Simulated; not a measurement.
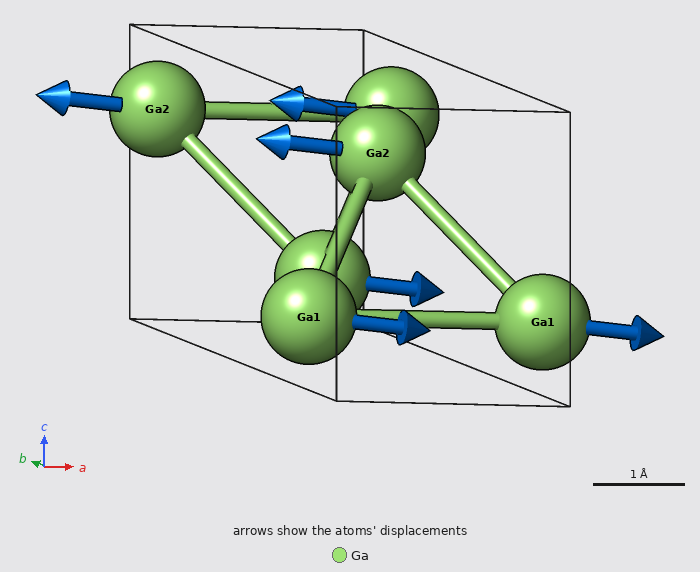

The lowest optical mode of crystalline Ga, space group C2/c (No. 15), at the zone centre. The blue arrows give the relative displacements of the atoms. Style: ball-and-stick. Shown: the conventional cell (2 times the calculation's cell), slightly off an axis. Lengths and directions refer to the drawn axes.

All numbers below come from DFT LDA, scalar-relativistic, plane waves, PAW.

Input
```yaml
crystal:
  lattice:
    - [1.3542735558, -3.9065382144, -0.016336133]
    - [1.3542735558, 3.9065382144, -0.016336133]
    - [-0.1542549575, 0.0, 3.2790070093]
  atoms:
    - { symbol: Ga, position: [0.8663199157, 0.1336800843, 0.25] }
    - { symbol: Ga, position: [0.1336800843, 0.8663199157, 0.75] }
basis:
  ecutwfc: 420
kpoints:
  mp_grid: { grid: [16, 16, 12] }
hamiltonian:
  xc: lda
scf:
  occupations: { method: fermi_dirac, width: 0.15 }
output:
  eigenvalues: true
phonons:
  method: dfpt
  eigenvectors: true
```

Run as
```bash
dft run input.yaml --threads 1 --pin off --max-ram 3072MiB --backend cpu --events-out ev --progress --plain --runs-dir out
```

The frequencies depend somewhat on the k-mesh and the smearing.

Question: Is the structure stable against all modes at this point?

Answer: Yes: this softest mode has a real frequency, and so have all others here. That speaks for this wave vector alone: the rest of the zone isn't judged here. This is the B_g mode at 47 cm⁻¹, the lowest optical level, Raman-active by symmetry. All motion is roughly along a; atoms of one kind move against one another, with no net shift of their sublattice.

A run of the LDA phonon calculation behind this took 3.5 min (wall time) on one thread of Arm Neoverse V1, with a peak memory of 1.7 GiB. The host was shared, and the program was a development build.
